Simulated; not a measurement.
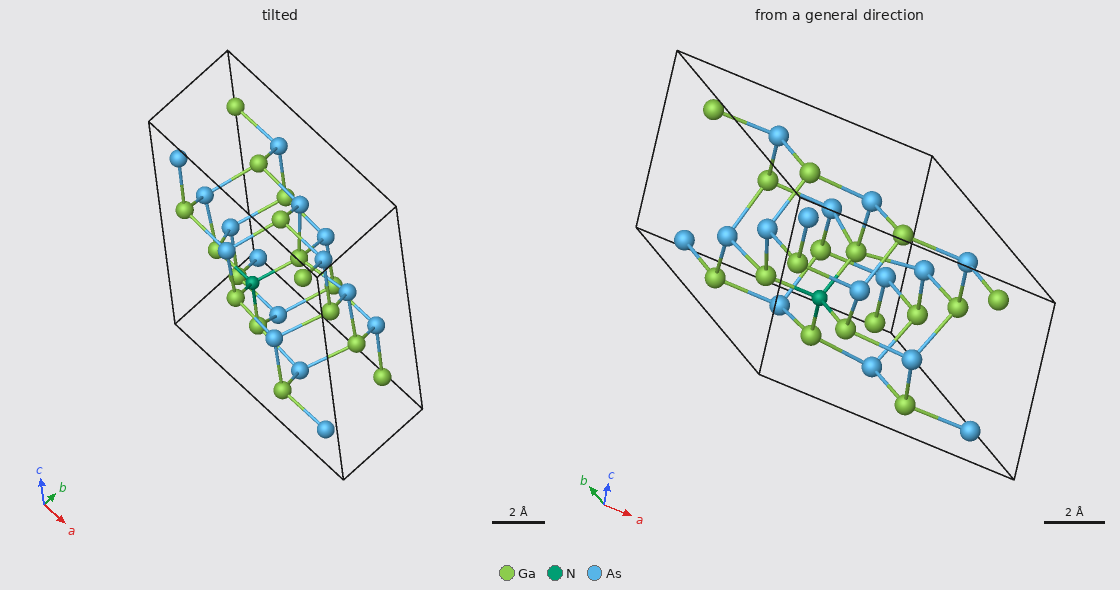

Ball-and-stick drawing of the structure, looking slightly off an axis and from a general direction. The frame is the supercell; atoms at its boundary are shown with their periodic copies. The host is GaAs, in a cell of 32 sites, and the cell is neutral.

### What kind of defect was put in?

Nitrogen on an arsenic site (a substitutional impurity). It is bonded to four Ga in a tetrahedral arrangement at about 2.1 Å.

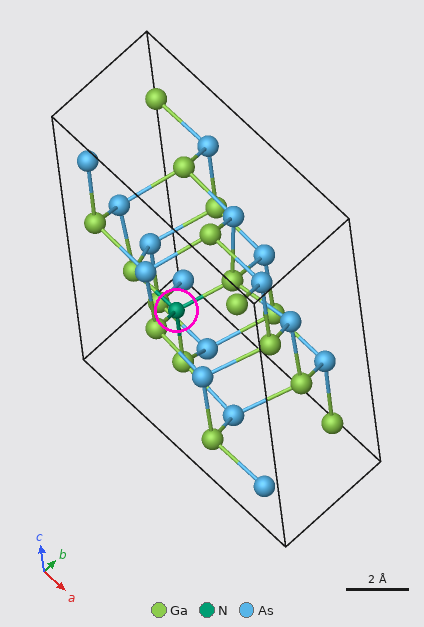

The same cell with a ring at the defect's site.

The atoms were relaxed in the host's cell with the program, DFT PBEsol, scalar-relativistic, plane waves, PAW.

Timing: the PBEsol relaxation behind this (32 atoms in its input) took 3 min of wall time on 4 threads of Arm Neoverse V1, with a peak memory of 3.4 GiB. The machine was shared with other jobs. The program was a development build.
